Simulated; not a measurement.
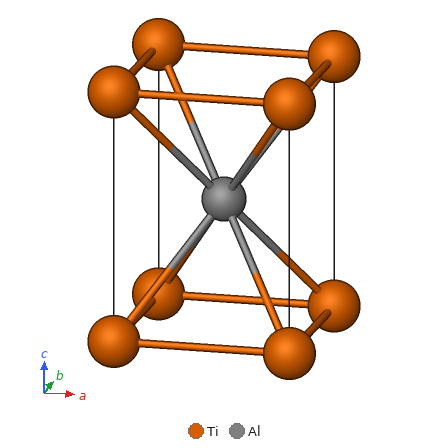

System: TiAl, space group P4/mmm (No. 123). The picture shows the cell.

The given structure:
```
CELL_PARAMETERS angstrom
2.83730 0.00000 0.00000
0.00000 2.83730 0.00000
0.00000 0.00000 4.05910
ATOMIC_POSITIONS crystal
Ti 0.00000 0.00000 0.00000
Al 0.50000 0.50000 0.50000
```

Calculation: one atom of a crystal moved over a plane, all else fixed, by plane-wave density functional theory with PAW datasets, free energies less that of the undisturbed cell. Level: PBE, no spin polarisation.

```json
{"setting": "wave cutoff", "value": "420 eV"}
{"setting": "k mesh", "value": "16×16×12"}
{"setting": "occupations", "value": "Gaussian"}
{"setting": "smearing width", "value": "0.15 eV"}
{"setting": "k shift", "value": "(0, 0, 0) (mesh steps)"}
{"setting": "start", "value": "as given"}
{"setting": "moved atom", "value": "1"}
{"setting": "direction 1", "value": "(0.7071, 0.7071, 0) (Cartesian unit vector)"}
{"setting": "direction 2", "value": "(0, 0, 1) (Cartesian unit vector)"}
```

Predict the map of the energy change over displacement d2 and displacement d1. The grid: displacement d2 −0.6, −0.3, 0, 0.3, 0.6 Å; displacement d1 −0.6, −0.3, 0, 0.3, 0.6 Å.

At the origin the energy is lower than all eight neighbouring grid points, so a minimum lies at or close to the given structure. The energy change is least, 0.00 eV/cell, at displacement d2 of 0 Å and displacement d1 of 0 Å, and largest, 2.89 eV/cell, at displacement d2 of −0.6 Å and displacement d1 of −0.6 Å (and at equivalent points).

Energy change (eV/cell); rows displacement d1 (Å), columns displacement d2 (Å):
```csv
,-0.6,-0.3,0,0.3,0.6
-0.6,2.89,1.31,0.82,1.31,2.89
-0.3,1.56,0.52,0.20,0.52,1.56
0,1.15,0.27,0.00,0.27,1.15
0.3,1.56,0.52,0.20,0.52,1.56
0.6,2.89,1.31,0.82,1.31,2.89
```

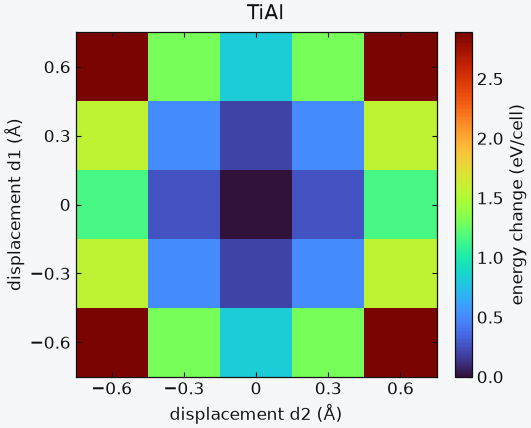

Note: reference crystal is not relaxed.

Time and hardware: 9 of the runs behind this (PBE single point; inputs of 2 atoms) took 4.7 to 17 s of wall time each (median 11 s), on one thread of Intel Xeon 6975P-C (Granite Rapids) or Intel Xeon Platinum 8259CL (Skylake/Cascade Lake). Launch command: `dft run input.yaml --threads 1 --pin off --max-ram 2560MiB --backend cpu --events-out ev --progress --plain --runs-dir out`. The hosts were shared, so the times are rough. The program was a development build.
